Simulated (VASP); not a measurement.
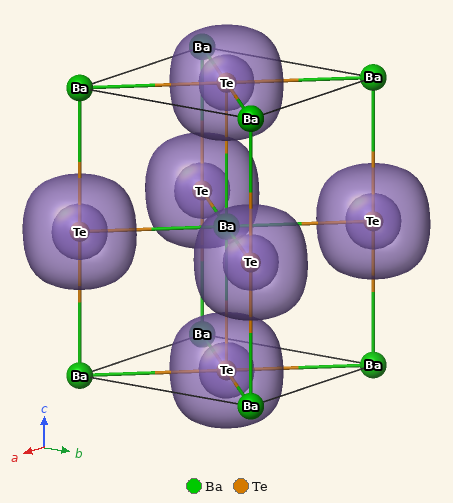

The picture shows: BaTe. Isosurface of the electron localisation function at 0.8 (purple), seen at an oblique angle. Only the valence region is drawn (cores and ρ < 0.01 e/Å³ removed). Sticks mark near contacts.

Space group Immm; changed on purpose from its base cell (strain -0.0200 x Voigt [0, 0, 0, 0, 1, 0], atoms carried along).

Method: Kohn-Sham DFT of a periodic cell, PBEsol, VASP PAW PBE potentials, recommended (VASP).

```cif
data_structure
_symmetry_space_group_name_H-M 'P 1'
_symmetry_Int_Tables_number 1
_cell_length_a 4.8602
_cell_length_b 4.9584
_cell_length_c 6.9428
_cell_angle_alpha 90.000
_cell_angle_beta 90.000
_cell_angle_gamma 90.000
_cell_volume 167.31
loop_
_atom_site_label
_atom_site_type_symbol
_atom_site_fract_x
_atom_site_fract_y
_atom_site_fract_z
_atom_site_occupancy
Ba1 Ba 0.00000 0.00000 0.00000 1
Ba2 Ba 0.50000 0.50000 0.50000 1
Te1 Te 0.50000 0.50000 0.00000 1
Te2 Te 0.00000 0.00000 0.50000 1
```

Q: Where are the electrons localised?

A: At this value the surface marks out two regions wrapped around Te (the valence shell of each), counted in one cell of 4 atoms. Any copies at cell faces, edges or corners count once.

Values along some short contacts:
Ba–Te (3.47 Å): the ELF is about 0.20 at the midpoint; no shared electron pair shows on this line.

Time and hardware: the PBEsol single point behind this (2 atoms in its input) took 73 s on one MPI rank of Intel Xeon Platinum 8488C (Sapphire Rapids). The command was `mpirun -np 1 vasp_std > vasp.out`. The host was shared with other jobs, which can slow a run.
